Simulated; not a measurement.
# Calculations on CrB2

## 1. Relaxation

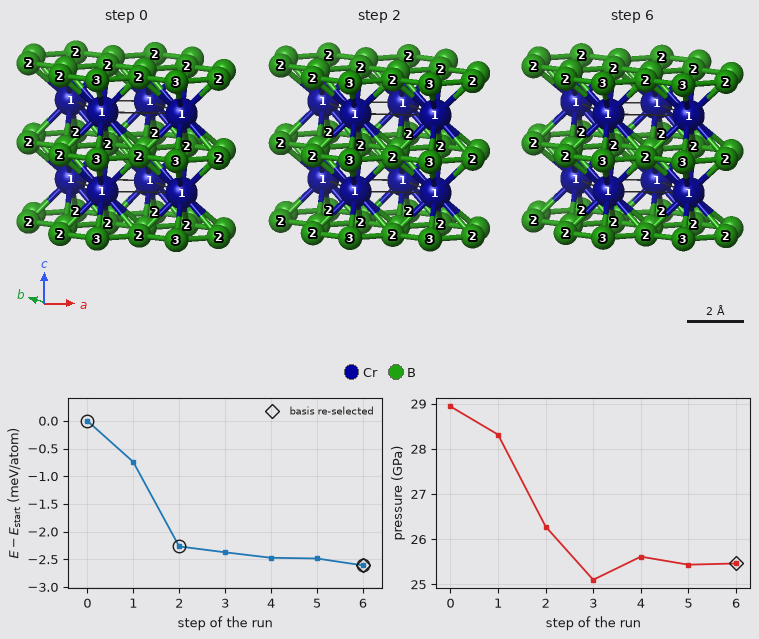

Frames of a relaxation of solid CrB2 (set up in P6/mmm), marked on the history of the run. The picture is a ball-and-stick view of the cell of the calculation, seen slightly off an axis.

Case: volume × 0.91, shape and atoms relaxed.

The calculation used DFT PBE, scalar-relativistic, plane waves, PAW. Settings: plane-wave cutoff 420 eV; k-point mesh 18 × 18 × 14; occupations gaussian; smearing width 0.1 eV; collinear spin; cell relaxed at fixed volume; force threshold 0.01 eV/Å; at most 30 steps.

Q: Describe the path.

A: No atom moves by more than 0.005 Å relative to the cell. The drawn cell changes at constant volume: a = b 2.882 → 2.920 Å (+1.3 %), c 2.905 → 2.830 Å (−2.6 %). Near-neighbour distances that change, for instance: B2–B3 1.664 → 1.686 Å, Cr1–B2 2.209 → 2.201 Å. The space group stays P6/mmm (No. 191). The energy falls by 2.6 meV per atom in 5 accepted moves (6 points after the start). All forces vanish by symmetry, so only the cell relaxes. The pressure goes from 28.94 to 25.46 GPa. At 1 point the geometry stayed and the basis and grid were re-selected for the new cell (energy shift of 0.1 meV per atom at most each time). The run took 53 s on 1 thread of Intel(R) Xeon(R) 6975P-C (Granite Rapids) (shared host), peak memory 0.54 GiB. From step 0 to 2: energy −2.3 meV per atom. From step 2 to 6: energy −0.3 meV per atom.

## 2. Relaxation

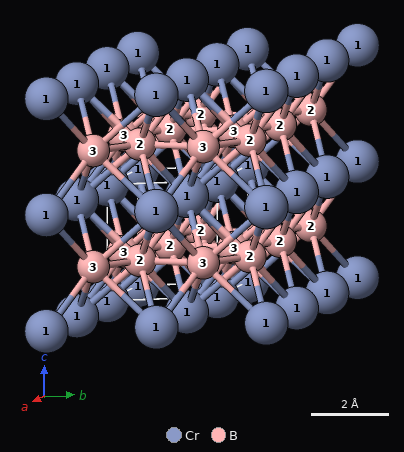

Starting structure of a crystal of CrB2 (set up in P6/mmm). The picture is a ball-and-stick view of the cell of the calculation, repeated 3 × 2 × 2 with one cell outlined, seen slightly off an axis.

The calculation used DFT PBE, scalar-relativistic, plane waves, PAW.

Input
```yaml
crystal:
  lattice:
    - [2.97, 0.0, 0.0]
    - [-1.485, 2.5720954492, 0.0]
    - [0.0, 0.0, 3.07]
  atoms:
    - { symbol: Cr, position: [0.0, 0.0, 0.0], spin: 1.37 }
    - { symbol: B, position: [0.3333333333, 0.6666666667, 0.5] }
    - { symbol: B, position: [0.6666666667, 0.3333333333, 0.5] }
basis:
  ecutwfc: 420
kpoints:
  mp_grid: { grid: [18, 18, 14] }
hamiltonian:
  xc: pbe
scf:
  occupations: { method: gaussian, width: 0.1 }
output:
  forces: true
  stress: true
  eigenvalues: true
  populations: true
magnetization:
  spin_polarized: true
relax:
  adjacent_minimum: "off"
  f_tol: 0.005
  max_steps: 80
  cell: { stress_tol: 0.05 }
```

Launched with:
```bash
dft run input.yaml --threads 1 --pin off --max-ram 2560MiB --backend cpu --events-out ev --progress --plain --runs-dir out
```

Predict the outcome.

Answer. The energy falls by 8.4 meV per cell of the calculation in 3 accepted moves (4 points after the start). All forces vanish by symmetry, so only the cell relaxes. Pressure: −4.49 GPa at the start and −0.03 GPa at the end. The SCF was repeated once at an unchanged geometry on a basis and grid sized afresh for the cell, which shifted the energy by 0.7 meV per cell of the calculation at most. No atom moves by more than 0.005 Å relative to the cell. The drawn cell changes as follows: a = b 2.970 → 2.959 Å (−0.4 %), c 3.070 → 3.030 Å (−1.3 %); the volume changes by −2.1 %. Some distances before and after: Cr1–B2 2.301 → 2.283 Å, B2–B3 1.715 → 1.708 Å. The space group stays P6/mmm (No. 191).

After the run, drawn alike:

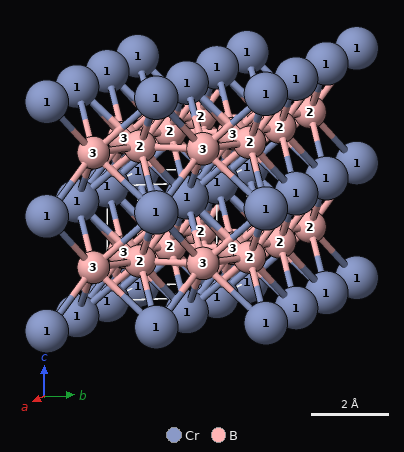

## 3. A change

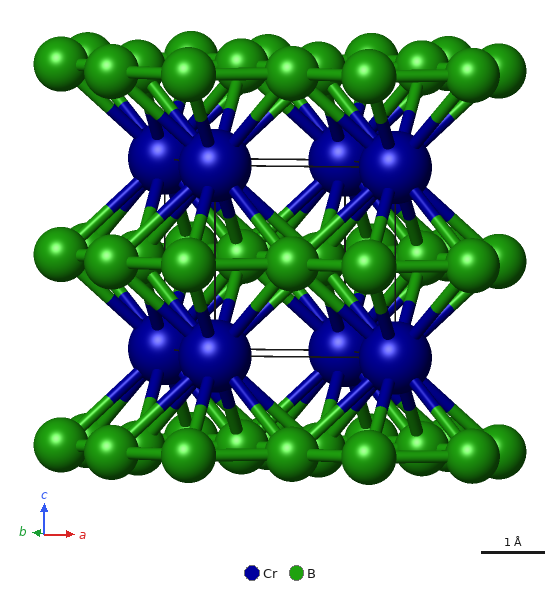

The starting point is solid CrB2 (set up in P6/mmm). Style: ball-and-stick. Shown: the cell of the calculation, from a free direction.

Method: DFT PBE, scalar-relativistic, plane waves, PAW. Set-up: plane-wave cutoff 420 eV; k-point mesh 18 × 18 × 14; occupations gaussian; smearing width 0.1 eV; collinear spin.

Now this is done to it. The volume is changed by −12.0 %. The cell's shape and the atoms are relaxed at that volume.

Input file:
```yaml
crystal:
  lattice:
    - [2.8875367879, 0.0, 0.0]
    - [-1.443768394, 2.5006802127, 0.0]
    - [0.0, 0.0, 2.7987243821]
  atoms:
    - { symbol: Cr, position: [0.0, 0.0, 0.0], spin: 1.1 }
    - { symbol: B, position: [0.3333333333, 0.6666666667, 0.5] }
    - { symbol: B, position: [0.6666666667, 0.3333333333, 0.5] }
basis:
  ecutwfc: 420
kpoints:
  mp_grid: { grid: [18, 18, 14] }
hamiltonian:
  xc: pbe
scf:
  occupations: { method: gaussian, width: 0.1 }
output:
  forces: true
  stress: true
  eigenvalues: true
  populations: true
magnetization:
  spin_polarized: true
relax:
  adjacent_minimum: "off"
  f_tol: 0.01
  max_steps: 30
  cell: { stress_tol: 0.1, fix: [volume] }
```

Run as
```bash
dft run input.yaml --threads 1 --pin off --max-ram 2560MiB --backend cpu --events-out ev --progress --plain --runs-dir out
```

Q: What is the effect?

A: It costs 99.4 meV per atom. Pressure: 0.0 GPa before, 38.4 GPa after. The absolute magnetisation per cell goes from 1.13 to 0.00 μB (net moment 1.07 and 0.00 μB). The drawn cell changes as follows: a = b 2.959 → 2.900 Å (−2.0 %), c 3.030 → 2.774 Å (−8.4 %); the volume changes by −12.0 %. The atoms keep their places relative to the cell (all moves are under 0.005 Å). Among the bonded contacts that change: B–Cr 2.283 → 2.174 Å, B–B 1.708 → 1.674 Å. The space group stays P6/mmm (No. 191).

The changed structure in the same view:

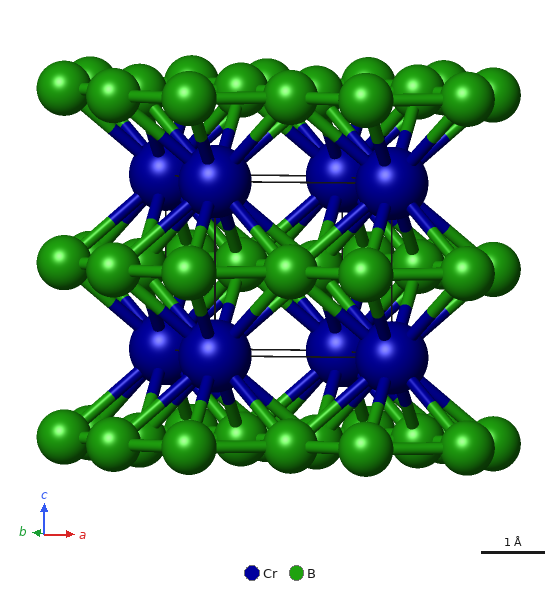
